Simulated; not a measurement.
Zn₂₅O₂₄ (cell charge +1, with a compensating background) (cell with a defect), 49 atoms, a = 8.43 Å, b = 8.43 Å, c = 8.43 Å, α = 84.74°, β = 84.74°, γ = 84.74°.

Spin-polarised.

Method: DFT PBE, scalar-relativistic, plane waves, PAW.

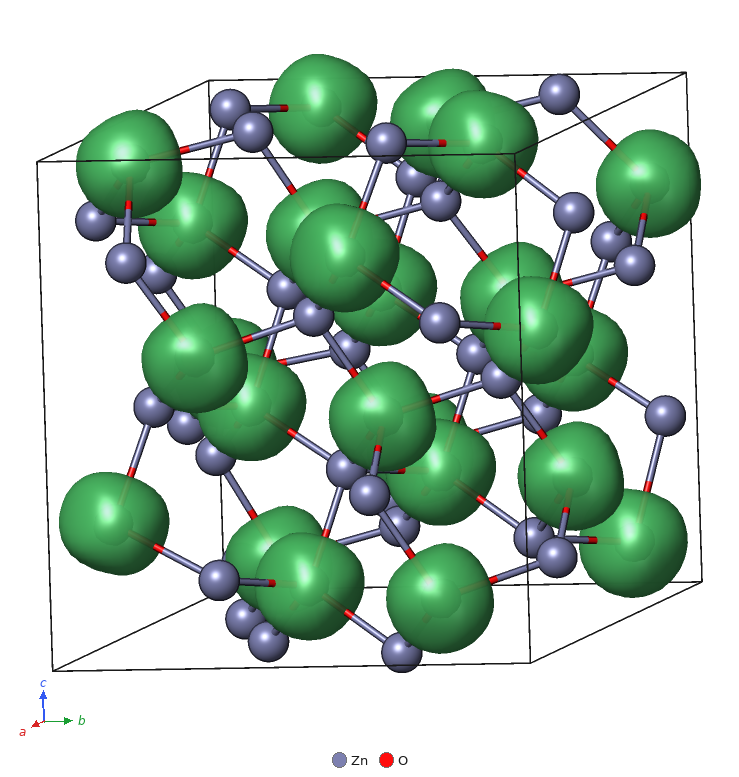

Zn₂₅O₂₄ (cell charge +1, with a compensating background) (cell with a defect). Isosurface of the ELF at 0.65 (green), seen slightly off an axis. Only the valence region is drawn (cores and ρ < 0.01 e/Å³ removed). Sticks mark near contacts.

Where are the electrons localised?

Answer. At this value the surface marks out 24 regions wrapped around O (the valence shell of each), counted in one cell of 49 atoms. Any copies at cell faces, edges or corners count once.

Values along some short contacts:
Zn–O (1.89 Å): the ELF peaks at about 0.80 in the valence shell of O, 0.6 Å from its nucleus, and is about 0.30 at the midpoint. Zn–O (1.94 Å): the ELF peaks at about 0.85 in the valence shell of O, 0.6 Å from its nucleus, and is about 0.25 at the midpoint: no localised pair shows between them.

Does the calculation make it a metal, or give it a gap?

Answer. It is metallic or semimetallic at this level of theory: no gap opens.

Timing: the PBE relaxation behind this (49 atoms in its input) took 3.8 min of wall time on 4 threads of Arm Neoverse V1, with a peak memory of 3.1 GiB. Command: `dft run input.yaml --threads 4 --pin off --max-ram 6144MiB --backend cpu --events-out ev --progress --plain --runs-dir out`. The host was shared, so the time is rough. The program was a development build.
